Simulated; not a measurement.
## Run report: Zn₃H₅O₆, geometry relaxation (part 3 of 3)

Zn₃H₅O₆ (defect cell, 14 atoms in the cell); DFT PBE+D3(BJ), scalar-relativistic, plane waves, PAW, no spin polarisation; cutoff 420 eV, 6×6×6 k-mesh, Gaussian smearing of 0.05 eV. The structure derives from a Materials Project entry. It belongs to a series of runs on one base structure; here: H vacancy after atom 6 has jumped, atoms relaxed.

Geometry of the input (Å; fractional positions):
```
-1.6096  2.7880  -4.5472
3.2193  0.0000  -4.5472
-1.6096  -2.7880  -4.5472
Zn 0.6667  0.6667  0.6667
Zn 0.3333  0.3333  0.3333
Zn 0.0000  0.0000  0.0000
H  0.1471  0.4804  0.8138
H  0.8138  0.1471  0.4804
H  0.4804  0.8138  0.1471
H  0.5196  0.1862  0.8529
H  0.1862  0.8529  0.5196
O  0.4092  0.7425  0.0758
O  0.0758  0.4092  0.7425
O  0.7425  0.0758  0.4092
O  0.9242  0.5908  0.2575
O  0.5908  0.2575  0.9242
O  0.2575  0.9242  0.5908
```

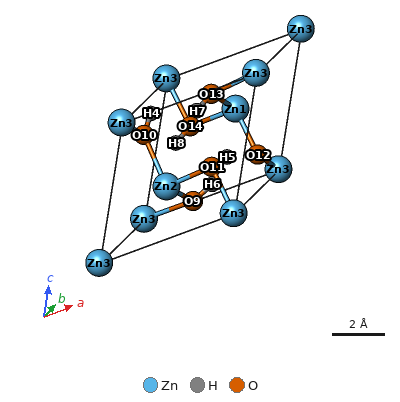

Figure 1. The geometry at step 4 of the log (ball-and-stick view of the cell of the calculation, seen slightly off an axis; atoms are numbered from 1 in the order of the input).

### The program's output, continued
```
--- Stress (GPa, compression-positive) ---
       -4.766356       0.000000      -0.000000
       -0.000000      -4.766356       0.000000
       -0.000000       0.000000      -2.134996
  P = ⅓ Tr σ = -3.8892 GPa (-38.892 kbar)
--- Band table (eV; the first three rows and the last of 40) ---
  k-point 0: bands = ["-14.5704", "-13.8305", "-13.5629", "-13.5629", "-13.4063", "-11.6844", "-3.1703", "-2.0068", "-1.7485", "-1.7485", "-1.0674", "-0.7890", "-0.7890", "-0.5149", "-0.5149", "-0.4348", "-0.2753", "-0.0140", "-0.0140", "0.1151", "0.1151", "0.3005", "0.3895", "0.3895", "0.4601", "0.6135", "0.6135", "0.7068", "1.9379", "1.9379", "2.6651", "3.1028", "3.1028", "3.1040", "3.5771", "3.5771", "4.2531", "4.2792", "4.2792", "7.1828", "11.5556", "12.4867", "12.4867", "13.4793", "13.6177", "13.6177", "14.4435", "14.4435", "14.4942", "15.1554", "16.6695", "16.7315", "16.7315"]
  k-point 1: bands = ["-14.5155", "-13.8574", "-13.5938", "-13.5666", "-13.4050", "-11.6974", "-3.0727", "-2.0610", "-1.8440", "-1.7792", "-1.1442", "-0.7572", "-0.7319", "-0.5803", "-0.5292", "-0.3856", "-0.2679", "-0.0213", "0.0370", "0.0981", "0.1138", "0.2923", "0.3617", "0.4066", "0.5536", "0.6441", "0.7334", "0.9329", "1.8193", "1.9406", "2.7184", "2.8763", "3.0542", "3.1410", "3.4463", "3.5209", "4.1546", "4.2409", "4.3060", "7.7292", "11.7881", "12.1400", "12.2523", "13.0914", "13.1877", "13.8210", "14.5074", "14.7807", "15.0094", "15.1772", "16.2326", "16.7710", "17.2432"]
  k-point 2: bands = ["-14.3710", "-13.9486", "-13.6531", "-13.5749", "-13.4020", "-11.7232", "-2.8205", "-2.2326", "-2.0118", "-1.7936", "-1.2598", "-0.7036", "-0.6617", "-0.5587", "-0.5210", "-0.3250", "-0.2221", "-0.0526", "0.0294", "0.0505", "0.1145", "0.2529", "0.2972", "0.3132", "0.6451", "0.8082", "0.9676", "1.4781", "1.7908", "1.8883", "2.2666", "2.6558", "2.8717", "3.2684", "3.4139", "3.5635", "4.0536", "4.1491", "4.2406", "8.8940", "11.3219", "11.4970", "12.5101", "12.6039", "13.1190", "14.1080", "14.3251", "14.8546", "15.1460", "15.7412", "15.9351", "16.9833", "17.3606"]
  k-point 39: bands = ["-14.1565", "-14.0120", "-13.6598", "-13.5687", "-13.5687", "-11.7904", "-2.5835", "-1.7643", "-1.6393", "-1.6393", "-0.9058", "-0.7807", "-0.7807", "-0.5360", "-0.5360", "-0.5174", "-0.4388", "-0.1047", "-0.1047", "-0.0729", "0.1050", "0.1050", "0.2796", "0.2796", "0.4753", "0.7366", "0.7366", "0.8018", "2.3027", "2.3027", "2.3073", "2.5780", "2.7816", "2.7816", "3.4329", "3.4329", "3.7930", "4.3545", "4.3545", "9.8234", "10.0392", "12.4001", "12.4001", "13.2051", "13.6694", "13.6694", "14.2176", "14.6504", "14.6504", "15.8040", "16.8262", "17.5285", "17.5285"]
--- Relaxed structure (7 steps of the walk, 7 accepted, 0 SCFs on fresh bases) ---
  F+E_penalty+E_count = -13442.37110816 eV   max|allowed force component| = 2.097e-3 eV/Å
  atoms:
    - { symbol: Zn, position: [0.6759134710169206, 0.6551052832898144, 0.6606908445821652] }
    - { symbol: Zn, position: [0.32735751124883167, 0.34258013768358697, 0.321771949956481] }
    - { symbol: Zn, position: [-0.0115613833768523, -0.0059758220845016335, 0.009246804350253716] }
    - { symbol: H, position: [0.06399591019769485, 0.46734638154682595, 0.9040782491857771] }
    - { symbol: H, position: [0.8006797148801594, 0.23741158251911004, 0.3973292435310283] }
    - { symbol: H, position: [0.5707449158524437, 0.7306625768643613, 0.1340130482134928] }
    - { symbol: H, position: [0.5142501295428358, 0.18091679620950218, 0.847583462876169] }
    - { symbol: H, position: [0.19196008706086543, 0.8586267537275318, 0.5252934203941988] }
    - { symbol: O, position: [0.4402997603535277, 0.7296974859617754, 0.06412680307382218] }
    - { symbol: O, position: [0.06303081929510884, 0.3974601364071555, 0.773633093686861] }
    - { symbol: O, position: [0.730793469740489, 0.10696642702019427, 0.3963641526284421] }
    - { symbol: O, position: [0.9303812062910963, 0.5970478729577628, 0.26371453962442964] }
    - { symbol: O, position: [0.5857776985786476, 0.252444365245314, 0.9191110319119808] }
    - { symbol: O, position: [0.2634904810515656, 0.9301571477182322, 0.596823814384899] }
```

### Trajectory as extended XYZ (Å, eV, eV/Å), 7 frames, from step=1 to step=7
```
14
Lattice="-1.6096 2.7880 -4.5472 3.2193 0.0000 -4.5472 -1.6096 -2.7880 -4.5472" Properties=species:S:1:pos:R:3:forces:R:3 step=1 energy=-13441.95612
Zn    0.0000    0.0000   -9.0945   -0.0404   0.5207   0.1260
Zn    0.0000    0.0000   -4.5472    0.4711  -0.2254   0.1260
Zn    0.0000    0.0000    0.0000   -0.4307  -0.2953   0.1260
H     0.0000   -1.8586   -6.5541    0.0088  -0.4554  -0.1842
H    -1.6096    0.9293   -6.5541    0.3900   0.2353  -0.1842
H     1.6096    0.9293   -6.5541   -0.3988   0.2201  -0.1842
H    -1.6096   -0.9293   -7.0876    0.0000   0.0000   0.0315
H     1.6096   -0.9293   -7.0876    0.0000   0.0000   0.0104
O     1.6096    0.9293   -5.5816    0.2556   0.1314   0.2977
O     0.0000   -1.8586   -5.5816   -0.2416   0.1556   0.2977
O    -1.6096    0.9293   -5.5816   -0.0140  -0.2871   0.2977
O     0.0000    1.8586   -8.0602    0.0000   0.0000  -0.5236
O    -1.6096   -0.9293   -8.0602    0.0000   0.0000  -0.1783
O     1.6096   -0.9293   -8.0602    0.0000   0.0000  -0.0575
14
Lattice="-1.6096 2.7880 -4.5472 3.2193 0.0000 -4.5472 -1.6096 -2.7880 -4.5472" Properties=species:S:1:pos:R:3:forces:R:3 step=2 energy=-13442.20032
Zn    0.0037    0.0355   -9.0901   -0.1019   0.2283   0.1538
Zn    0.0289   -0.0209   -4.5428    0.2486  -0.0259   0.1538
Zn   -0.0326   -0.0146    0.0044   -0.1468  -0.2024   0.1538
H    -0.0321   -2.0463   -6.5447    0.0210  -0.2178   0.3358
H    -1.4310    0.9953   -6.5447    0.1781   0.1271   0.3358
H     1.4632    1.0510   -6.5447   -0.1991   0.0907   0.3358
H    -1.6096   -0.9293   -7.1137    0.0000   0.0000   0.0693
H     1.6096   -0.9293   -7.1000    0.0000   0.0000   0.0232
O     1.5950    0.9784   -5.5693    0.1045   0.0575  -0.4171
O    -0.0351   -1.8959   -5.5693   -0.1021   0.0617  -0.4171
O    -1.5598    0.9175   -5.5693   -0.0024  -0.1193  -0.4171
O     0.0000    1.8586   -8.0609    0.0000   0.0000  -0.4301
O    -1.6096   -0.9293   -8.0868    0.0000   0.0000   0.1636
O     1.6096   -0.9293   -8.0729    0.0000   0.0000  -0.0433
14
Lattice="-1.6096 2.7880 -4.5472 3.2193 0.0000 -4.5472 -1.6096 -2.7880 -4.5472" Properties=species:S:1:pos:R:3:forces:R:3 step=3 energy=-13442.31273
Zn   -0.0106    0.0562   -9.0863   -0.1185  -0.0970   0.1924
Zn    0.0540   -0.0190   -4.5391   -0.0248   0.1511   0.1924
Zn   -0.0434   -0.0373    0.0082    0.1433  -0.0541   0.1924
H    -0.0375   -2.2411   -6.5330   -0.0381   0.1960   0.5996
H    -1.2597    1.0881   -6.5330   -0.1507  -0.1310   0.5996
H     1.2972    1.1530   -6.5330    0.1888  -0.0651   0.5996
H    -1.6096   -0.9293   -7.0632    0.0000   0.0000   0.0310
H     1.6096   -0.9293   -7.1166    0.0000   0.0000   0.0026
O     1.5873    1.0139   -5.5868   -0.3471   0.2082  -0.7348
O    -0.0621   -1.9203   -5.5868   -0.0067  -0.4047  -0.7348
O    -1.5252    0.9064   -5.5868    0.3539   0.1965  -0.7348
O     0.0000    1.8586   -8.1195    0.0000   0.0000  -0.0033
O    -1.6096   -0.9293   -8.0380    0.0000   0.0000  -0.0430
O     1.6096   -0.9293   -8.0905    0.0000   0.0000  -0.1593
14
Lattice="-1.6096 2.7880 -4.5472 3.2193 0.0000 -4.5472 -1.6096 -2.7880 -4.5472" Properties=species:S:1:pos:R:3:forces:R:3 step=4 energy=-13442.35598
Zn   -0.0211    0.0546   -9.0726   -0.0847  -0.0714   0.1062
Zn    0.0579   -0.0090   -4.5253   -0.0194   0.1091   0.1062
Zn   -0.0367   -0.0456    0.0219    0.1042  -0.0377   0.1062
H    -0.0581   -2.3052   -6.5282    0.0007   0.1006   0.2605
H    -1.1938    1.1022   -6.5282   -0.0875  -0.0497   0.2605
H     1.2520    1.2029   -6.5282    0.0868  -0.0509   0.2605
H    -1.6096   -0.9293   -7.0487    0.0000   0.0000   0.0199
H     1.6096   -0.9293   -7.1394    0.0000   0.0000   0.0297
O     1.5575    1.0437   -5.5991   -0.1209   0.0420  -0.3288
O    -0.0730   -1.9609   -5.5991    0.0241  -0.1257  -0.3288
O    -1.4845    0.9173   -5.5991    0.0968   0.0837  -0.3288
O     0.0000    1.8586   -8.1213    0.0000   0.0000  -0.0947
O    -1.6096   -0.9293   -8.0241    0.0000   0.0000   0.0540
O     1.6096   -0.9293   -8.1134    0.0000   0.0000  -0.1213
14
Lattice="-1.6096 2.7880 -4.5472 3.2193 0.0000 -4.5472 -1.6096 -2.7880 -4.5472" Properties=species:S:1:pos:R:3:forces:R:3 step=5 energy=-13442.37038
Zn   -0.0387    0.0439   -9.0574   -0.0336  -0.0192  -0.0083
Zn    0.0574    0.0116   -4.5101    0.0002   0.0387  -0.0083
Zn   -0.0187   -0.0555    0.0371    0.0334  -0.0195  -0.0083
H    -0.0485   -2.3322   -6.5289   -0.0095  -0.0281  -0.0396
H    -1.1753    1.1241   -6.5289    0.0291   0.0058  -0.0396
H     1.2237    1.2081   -6.5289   -0.0195   0.0223  -0.0396
H    -1.6096   -0.9293   -7.0110    0.0000   0.0000  -0.0091
H     1.6096   -0.9293   -7.1663    0.0000   0.0000   0.0364
O     1.5376    1.0458   -5.6120    0.0183  -0.0044   0.0615
O    -0.0649   -1.9793   -5.6120   -0.0053   0.0180   0.0615
O    -1.4727    0.9334   -5.6120   -0.0130  -0.0136   0.0615
O     0.0000    1.8586   -8.1463    0.0000   0.0000   0.0129
O    -1.6096   -0.9293   -7.9869    0.0000   0.0000  -0.0464
O     1.6096   -0.9293   -8.1412    0.0000   0.0000  -0.0343
14
Lattice="-1.6096 2.7880 -4.5472 3.2193 0.0000 -4.5472 -1.6096 -2.7880 -4.5472" Properties=species:S:1:pos:R:3:forces:R:3 step=6 energy=-13442.37068
Zn   -0.0450    0.0405   -9.0571    0.0273   0.0254   0.0082
Zn    0.0576    0.0187   -4.5099    0.0083  -0.0364   0.0082
Zn   -0.0126   -0.0592    0.0374   -0.0357   0.0110   0.0082
H    -0.0551   -2.3427   -6.5248    0.0030   0.0002  -0.0109
H    -1.1629    1.1237   -6.5248   -0.0017   0.0025  -0.0109
H     1.2179    1.2191   -6.5248   -0.0013  -0.0027  -0.0109
H    -1.6096   -0.9293   -7.0193    0.0000   0.0000  -0.0037
H     1.6096   -0.9293   -7.1673    0.0000   0.0000   0.0043
O     1.5373    1.0499   -5.6098    0.0054  -0.0064  -0.0220
O    -0.0683   -1.9816   -5.6098    0.0028   0.0079  -0.0220
O    -1.4691    0.9317   -5.6098   -0.0082  -0.0015  -0.0220
O     0.0000    1.8586   -8.1469    0.0000   0.0000   0.0076
O    -1.6096   -0.9293   -7.9951    0.0000   0.0000   0.0556
O     1.6096   -0.9293   -8.1429    0.0000   0.0000   0.0100
14
Lattice="-1.6096 2.7880 -4.5472 3.2193 0.0000 -4.5472 -1.6096 -2.7880 -4.5472" Properties=species:S:1:pos:R:3:forces:R:3 step=7 energy=-13442.37111
Zn   -0.0425    0.0424   -9.0568   -0.0007  -0.0011   0.0005
Zn    0.0580    0.0156   -4.5095   -0.0006   0.0011   0.0005
Zn   -0.0155   -0.0580    0.0377    0.0013   0.0000   0.0005
H    -0.0537   -2.3421   -6.5272    0.0004   0.0015   0.0010
H    -1.1641    1.1245   -6.5272   -0.0015  -0.0004   0.0010
H     1.2178    1.2176   -6.5272    0.0011  -0.0011   0.0010
H    -1.6096   -0.9293   -7.0153    0.0000   0.0000  -0.0021
H     1.6096   -0.9293   -7.1659    0.0000   0.0000  -0.0019
O     1.5371    1.0488   -5.6119    0.0001  -0.0002  -0.0014
O    -0.0672   -1.9811   -5.6119    0.0002   0.0002  -0.0014
O    -1.4700    0.9324   -5.6119   -0.0002   0.0001  -0.0014
O     0.0000    1.8586   -8.1448    0.0000   0.0000   0.0010
O    -1.6096   -0.9293   -7.9910    0.0000   0.0000   0.0013
O     1.6096   -0.9293   -8.1417    0.0000   0.0000   0.0014
```

### Key numbers

| quantity | value |
| --- | --- |
| outcome | converged |
| electrons treated | 77 |
| free energy | −13442.3711 eV |
| Fermi energy | 4.321 eV |
| gap on the k-point mesh | none (metallic) |
| pressure | −3.89 GPa |
| final volume | 122.44 Å³ |
| largest force (length of the vector) at the end | 0.002 eV/Å |
| hardware | 4 threads of Arm Neoverse V1, 24 GiB of memory available, shared host |
| wall time | 81 s (CPU time 5.3 min) |
| peak memory | 0.58 GiB |

Warnings of the run: the SCF threshold is looser than advised for the printed stress. The cell holds an odd number of electrons but the run has no spin polarisation.
